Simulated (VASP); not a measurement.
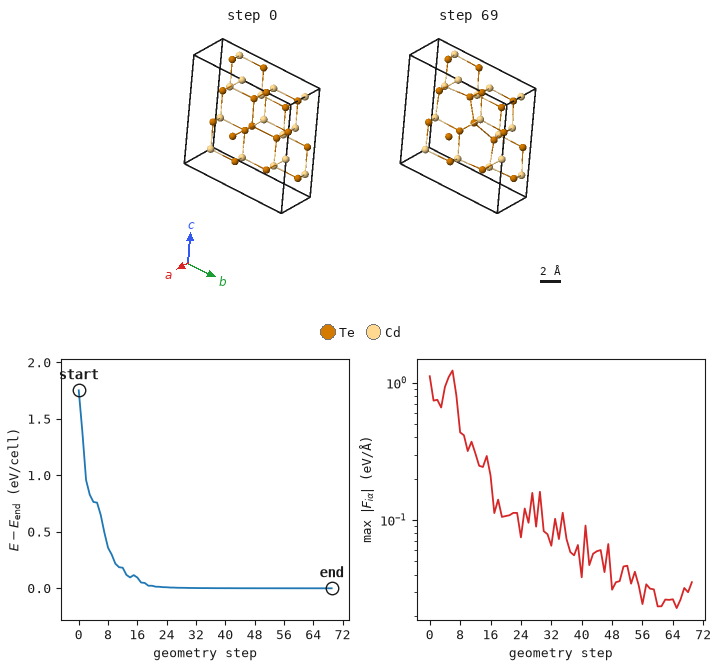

First and last geometry of a relaxation of a defect cell of composition Cd15Te17, with the history of the run. The picture is a ball-and-stick view of the cell of the calculation (origin shifted), seen slightly off an axis.

The run lets the atoms move in a fixed cell.

Level of theory: Kohn-Sham DFT of a periodic cell, PBE, VASP PAW PBE potentials, recommended in VASP 6.6.1.

The input:
```
SYSTEM = Cd15Te17
ALGO     = Normal         ! electronic algorithm
EDIFF    = 1E-6           ! SCF threshold, eV
EDIFFG   = -0.025         ! ionic threshold
ENCUT    = 450            ! plane-wave cutoff, eV
GGA      = PE             ! functional
IBRION   = 2              ! ionic algorithm
ICORELEVEL= 1            
ISIF     = 2              ! what is computed and relaxed
ISMEAR   = 0              ! smearing method
ISYM     = 0            
LASPH    = .True.         ! aspherical terms in the spheres
LCHARG   = .False.        ! write CHGCAR
LREAL    = Auto         
LUSENCCL = .False.      
LWAVE    = .False.        ! write WAVECAR
NELM     = 80             ! most SCF steps
NSW      = 70             ! ionic steps
PREC     = Normal         ! precision mode
SIGMA    = 0.01           ! smearing width, eV
```

Run as
```bash
cat potpaw_PBE.64/Te/POTCAR potpaw_PBE.64/Cd/POTCAR > POTCAR
mpirun -np 1 vasp_std > vasp.out
```

What do the curves and the structures tell?

The relaxation stopped without meeting its thresholds, so the last structure isn't shown to be converged. The atom that moves furthest is a Te atom (0.89 Å along [1 1 1]). Largest moves by element: Te 0.89 Å, Cd 0.18 Å. The cell doesn't change. Among the contacts that change: Te–Te 2.878 → 3.773 Å, Te–Te 2.736 → 2.957 Å, Cd–Te 2.933 → 2.787 Å, Cd–Te 2.776 → 2.865 Å. Bonds break: Te–Te (2.88 → 3.77 Å). Among the angles between lasting bonds that change: Te–Te–Cd 109.9° → 86.3°, Te–Te–Cd 109.5° → 87.7°, Te–Te–Cd 107.6° → 86.3°. After 69 geometry steps the energy has fallen by 1.753 eV per cell of the calculation. The largest force component goes from 1.1 to 0.035 eV/Å. It ran on 1 × NVIDIA H100 80GB with 1 thread of AMD EPYC 7R13 Processor (Zen 3), with other jobs on the host.

Run time: the PBE relaxation behind this (32 atoms in its input) lasted 54 min of wall time on one NVIDIA H100 GPU, with one MPI rank of AMD EPYC 7R13 (Zen 3). The machine and GPU were shared with other jobs, which can slow a run.
